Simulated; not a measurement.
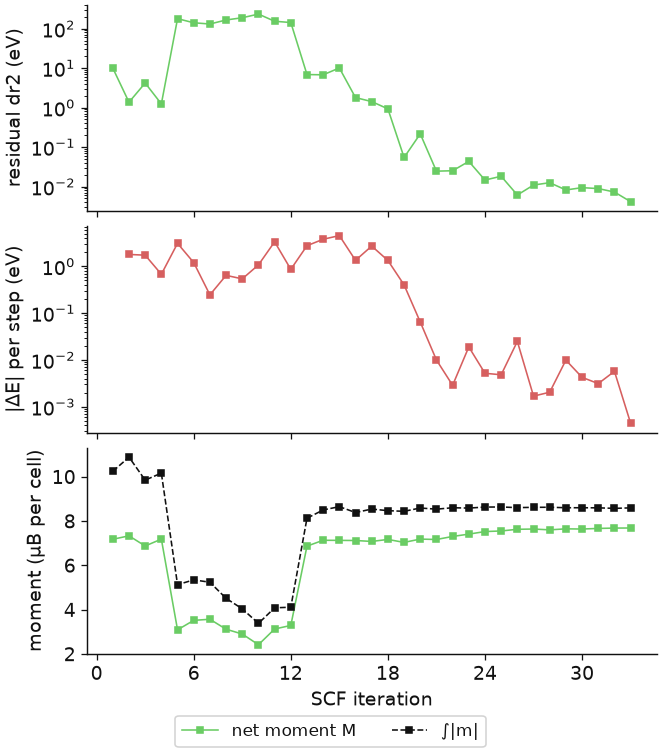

The plot shows the SCF iterations of a calculation: density residual dr2, step-to-step change of the Harris–Foulkes energy, magnetic moments. dr2 is the charge part; the magnetisation has a residual of its own.

EuCo2As2 (I4/mmm, 5 atoms in the cell); DFT, r2SCAN, PAW, plane waves, scalar-relativistic; cutoff 500 eV, 5×5×6 k-mesh, Fermi–Dirac smearing of 0.03 eV, collinear spins.
Setting under test: whole orbital fillings typed (Eu1 7 up 0 down), symmetry off, no search for lower states.

**How did this run end?**

It did not finish: the time limit cut it off after 33 iterations. The residual spikes early on, up to about 230 at step 10. It is still falling at the last step (down to 4 × 10⁻³). The program keeps the magnetisation out of the quasi-Newton mixer until iteration 15 and then restarts the mixer with it.

**How do the moments develop?**

The net moment goes from 7.2 to 7.7 μB per cell, with excursions between 2.4 and 7.7 on the way, though in an unconverged run this needn't be final.

The run behind this (5 atoms in its input) was stopped at its time limit after 4.3 min of wall time on 2 threads of Arm Neoverse V2, with a peak memory of 1.2 GiB. The host was shared, and the program was a development build.
